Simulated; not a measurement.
Input

```
crystal:
  lattice:
    - [-1.726539, 1.775547, 2.338342]
    - [1.726539, -1.775547, 2.338342]
    - [1.726539, 1.775547, -2.338342]
  atoms:
    - { symbol: Sn, position: [0.0, 0.0, 0.0] }
basis:
  ecutwfc: 420
  fft_grid_basis: typed
kpoints:
  mp_grid: { grid: [14, 14, 14] }
hamiltonian:
  xc: pbe
scf:
  occupations: { method: gaussian, width: 0.05 }
output:
  forces: true
  stress: true
  eigenvalues: true
  bader: true
  write_density: true
  volumetric_format: npy
  elf: true
```

Command:

```sh
dft run input.yaml --threads 1 --pin off --max-ram 2560MiB --backend cpu --events-out ev --progress --plain --runs-dir out
```

The picture shows the conventional cell (a = 3.45 Å, b = 3.55 Å, c = 4.68 Å, α = 90.00°, β = 90.00°, γ = 90.00°).

Space group Immm. This isn't the usual form at ambient conditions. The cell comes from a database of computed structures, not from a measurement.

These are results of DFT PBE, scalar-relativistic, plane waves, PAW, not measurements.

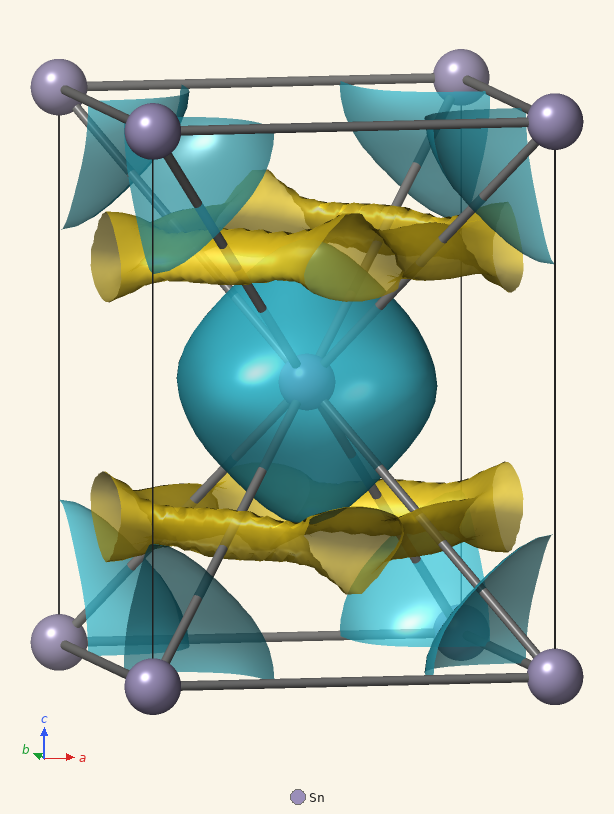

Sn. Deformation density (self-consistent density less superposed neutral spherical atoms): yellow surfaces at +0.01 and cyan ones at −0.01 e/Å³, in the conventional cell seen slightly off an axis (the regions close to the nuclei are left out). Cores are masked to 0.9 Å (Sn).

The plotted fields are those of the smooth pseudo-waves, so they aren't physical inside the PAW spheres.

### Read the map: where is density gained and where lost?

Sn–Sn (3.41 Å): Δρ is +0.012 e/Å³ at the midpoint.
Over the whole cell, outside the masked cores, the largest gain, 0.012 e/Å³, lies 1.7 Å from a tin nucleus, and the largest loss lies at the edge of the masked core of Sn.
The rearranged charge, half the integral of |Δρ|, is about 0.09 e an atom.

### Metal or insulator at this level?

It is a metal at this level of theory.

Run time: 7.5 s on 1 thread of Intel(R) Xeon(R) 6975P-C (Granite Rapids) (shared host), peak memory 0.49 GiB.
